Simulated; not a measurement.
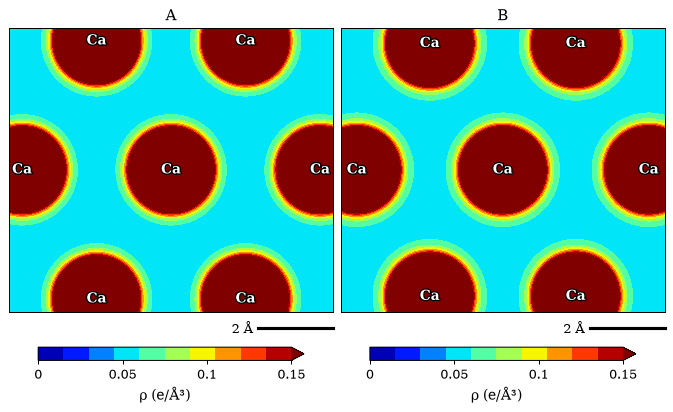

Ca. The valence electron density of two cells that differ in size, on the (111) plane of each (indices in the axes of the calculation cell), at one length scale and on one colour scale: A has 44.5 Å³ an atom and B 41.9.

Computed with an electronic-structure code, Kohn-Sham DFT of a periodic cell, PBEsol, built-in PAW earlier set.

Core electrons are frozen (PAW), and the valence fields are smoothed inside the atomic spheres.

Question: What changes from the larger cell to the smaller?

Answer: From the larger cell to the smaller, the shortest Ca–Ca contact goes from 3.98 to 3.90 Å, and the density at its midpoint from 0.05 to 0.05 e/Å³; the pressure goes from −1.4 to −0.6 GPa.

Timing: of two timed runs behind this (PBEsol single point), the shorter took 1.9 s of wall time and the longer 2.6 s, on 2 threads of AMD EPYC 7571. The hosts were shared, and the program was a development build.
